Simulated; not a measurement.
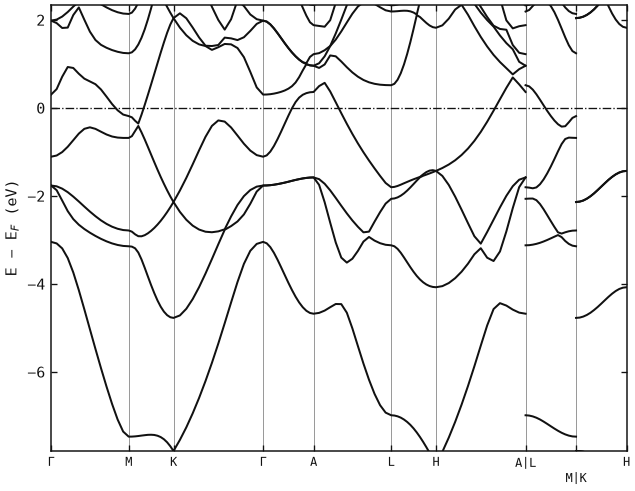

Band structure. Energies are counted from the Fermi level.

Which of these calculations gave it?
A. zincblende GaSb, space group F-43m, 2 atoms in the primitive cell (cubic a = 6.118 Å); r2SCAN
B. fcc Ti, space group Fm-3m (No. 225), 1 atom in the primitive cell (cubic a = 4.060 Å); PBE
C. CdI2-type BaSi2, space group P-3m1, 3 atoms in the cell (a = 4.062 Å, c = 5.409 Å (hexagonal axes)); RPBE

C. A metal: 2 bands cross the Fermi level along this path. The last band that the electron count would fill rises to 0.69 eV above the Fermi level between H and A, leaving holes there, and the next band dips to 0.42 eV below it between L and M, holding electrons: an overlap of 1.12 eV. Bands cross the Fermi level on Γ–M, M–K, Γ–A, A–L, H–A and L–M, and not on K–Γ, L–H and K–H. A hexagonal (primitive) lattice: the path Γ–M–K–Γ–A–L–H–A|L–M|K–H runs through the special points of its Brillouin zone.

Level of theory: RPBE, built-in PAW, no spin polarisation, no spin-orbit coupling, 8×8×5 k mesh, 420 eV cutoff, Fermi-Dirac smearing of 0.05 eV.

Spin-orbit coupling is left out, which matters for Ba. The PAW data sets were made with another functional. The cell is a database's computed one.

Wall times: PBE band structure, 0.89 s on 2 threads of Arm Neoverse V1; RPBE band structure (3 atoms), 1.7 s on 2 threads of Intel Xeon 6975P-C (Granite Rapids); r2SCAN band structure (2 atoms), 11 s on 2 threads of AMD EPYC 7R43 (Zen 3). Each time covers all that its run computed. The hosts were shared, so the times are rough. The program was a development build.
